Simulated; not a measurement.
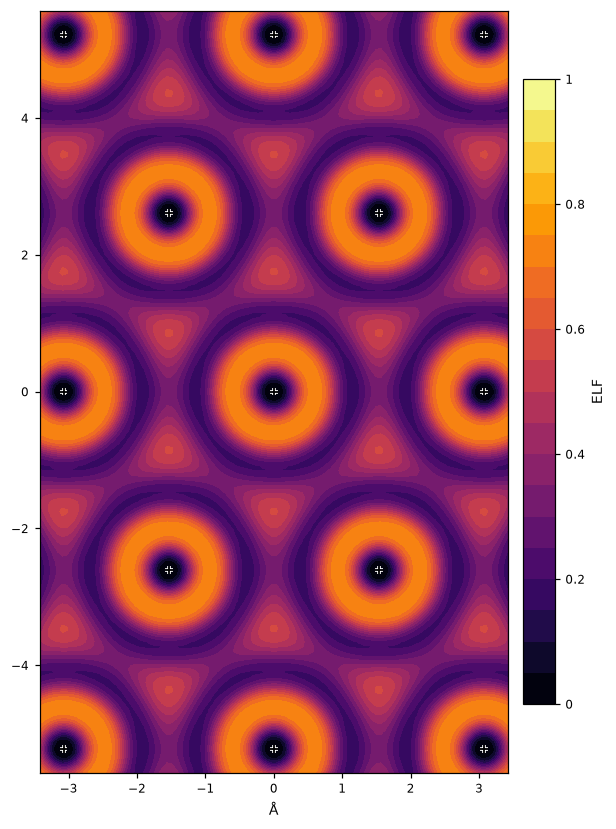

The ELF on a plane through atoms (crosses mark nuclei in the plane).

All numbers below come from an electronic-structure code, DFT, PBE, PAW with the program's default frozen-core files, scalar-relativistic.

Candidates:
A. Ta, a = 3.07 Å, b = 3.07 Å, c = 4.22 Å, α = 90.00°, β = 90.00°, γ = 90.00°. Space group I4/mmm; computed pressure about −10 GPa in this cell; computed without spin polarisation.
B. InSb, a = 2.92 Å, b = 5.62 Å, c = 3.07 Å, α = 90.00°, β = 90.00°, γ = 90.00°. Space group Pmm2; changed on purpose from its base cell (atom 1 (In) moved by [0.0, 0.0, 0.08] Å, PAW files); computed pressure about 10 GPa in this cell.
C. C, a = 2.46 Å, b = 2.46 Å, c = 10.04 Å, α = 90.00°, β = 90.00°, γ = 120.00°. Space group R-3m; not relaxed (largest force 0.9 eV/Å); computed pressure about 4 GPa in this cell.

Q: Which candidate gave the map?

A: Candidate A: Ta on the (011) plane of the conventional cell, which holds Ta. Ta–Ta (3.03 Å): the ELF is about 0.35 at the midpoint. Ta–Ta (3.07 Å): the ELF is about 0.35 at the midpoint.

Timing: 3 timed runs behind this took 6.6 to 33 s of wall time each, on one thread of Arm Neoverse V1. Launch command: `dft run input.yaml --threads 1 --pin off --max-ram 2048MiB --backend cpu --events-out ev --progress --plain --runs-dir out`. The hosts were shared, so the times are rough. The program was a development build.
